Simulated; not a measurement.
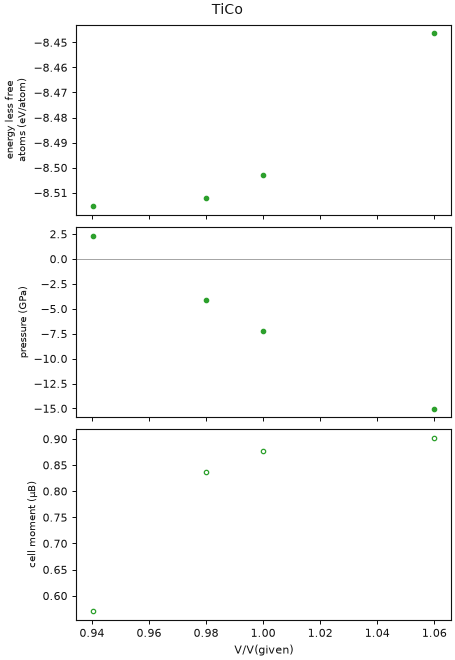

Plotted: energy less free atoms, pressure and cell moment against V/V(given) for TiCo, space group Pm-3m (No. 221).

Cell as given: a = 2.986 Å, b = 2.986 Å, c = 2.986 Å, α = 90.00°, β = 90.00°, γ = 90.00°; 2 atoms.

Method: periodic Kohn-Sham DFT of a crystal at fixed atoms, scaled to the stated factor times the given cell; pressure positive in compression, energy less spherical unpolarised free atoms. Level: PBEsol, collinear spin. The state reached is ferromagnetic.

| setting | value |
| --- | --- |
| method | all-electron LAPW |
| relativity | scalar |
| k mesh | 11×11×11 |
| occupations | Fermi–Dirac |
| smearing width | 0.03 eV |
| basis error target | 0.25 (meV/atom) |
| nucleus | Gaussian |

V(given) is 13.31 Å³/atom.

The point at V/V(given) 1.020 is left out of the plot. What does the calculation give there?

```csv
V/V(given),energy less free atoms (eV/atom),pressure (GPa),cell moment (μB)
1.020,-8.4884,-10.1,0.888
```

Keep in mind: the moment on Co can depend on the start.

Run times: 5 timed runs behind this (inputs of 2 atoms) took 40 to 56 s of wall time each (median 45 s), on one thread of Arm Neoverse V1. Launch command: `dft run input.yaml --threads 1 --pin off --max-ram 3072MiB --backend cpu --events-out ev --progress --plain --runs-dir out`. The hosts were shared with other jobs. The program was a development build.
